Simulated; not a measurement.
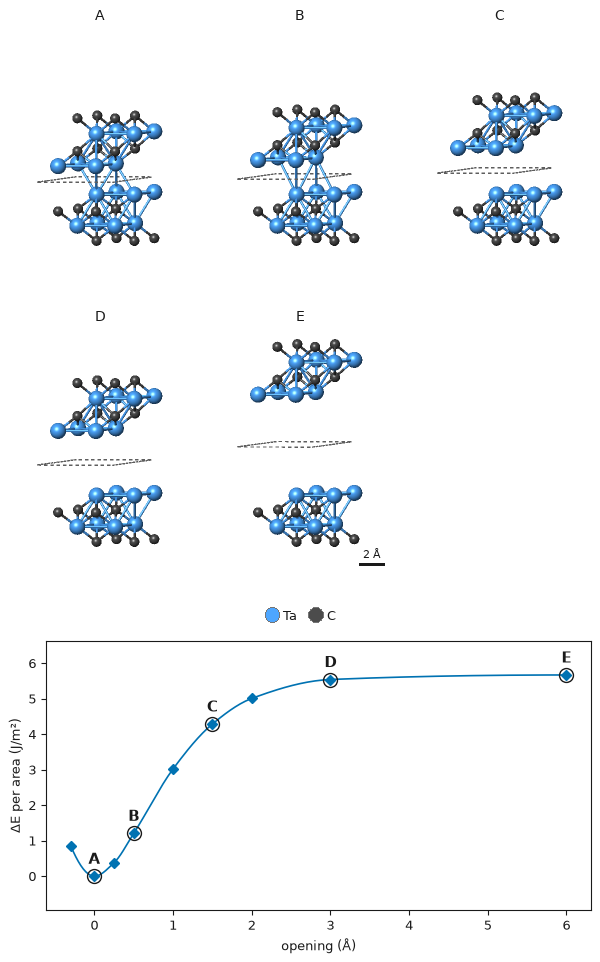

Solid Ta$_{4}$C$_{3}$ (R3m): the crystal is pulled apart rigidly along the normal of the (0 0 −1) plane of the conventional cell, at a cut between a plane of Ta below and one of Ta above, 2.49 Å apart. One cut stands in each cell, which starts 10.2 Å high; nothing is relaxed, and the dashed outline marks the cut. The lettered frames are marked on the plot. The picture is a ball-and-stick view of the layers on both sides of the cut, seen from the side, nearly along the cut plane.

All numbers below come from an electronic-structure code, DFT r2SCAN, scalar-relativistic, plane waves, PAW. (plane-wave cutoff 500 eV; k-point mesh 14 × 14 × 4; occupations gaussian; smearing width 0.15 eV; no spin polarisation). Energies (free energies at the smearing named) are counted from the relaxed crystal.

Question: What does the scan show?

Answer: At the widest opening, 6.00 Å, the energy has risen by 5.67 J/m², where the curve has levelled off: this is the ideal work of separation, the sum of the two unrelaxed surface energies of a slab 10.2 Å thick. The steepest rise lies between 0.50 Å and 1.00 Å, with a mean traction of about 36 GPa. Pressing the cut together by 0.30 Å costs 0.85 J/m².

Time and hardware: 9 of the runs behind this (r2SCAN single point; inputs of 7 atoms) took 27 to 56 s of wall time each (median 36 s), on 2 threads of Intel Xeon 6975P-C (Granite Rapids). Launch command: `dft run input.yaml --threads 2 --pin off --max-ram 5120MiB --backend cpu --events-out ev --progress --plain --runs-dir out`. The hosts were shared, and the program was a development build.
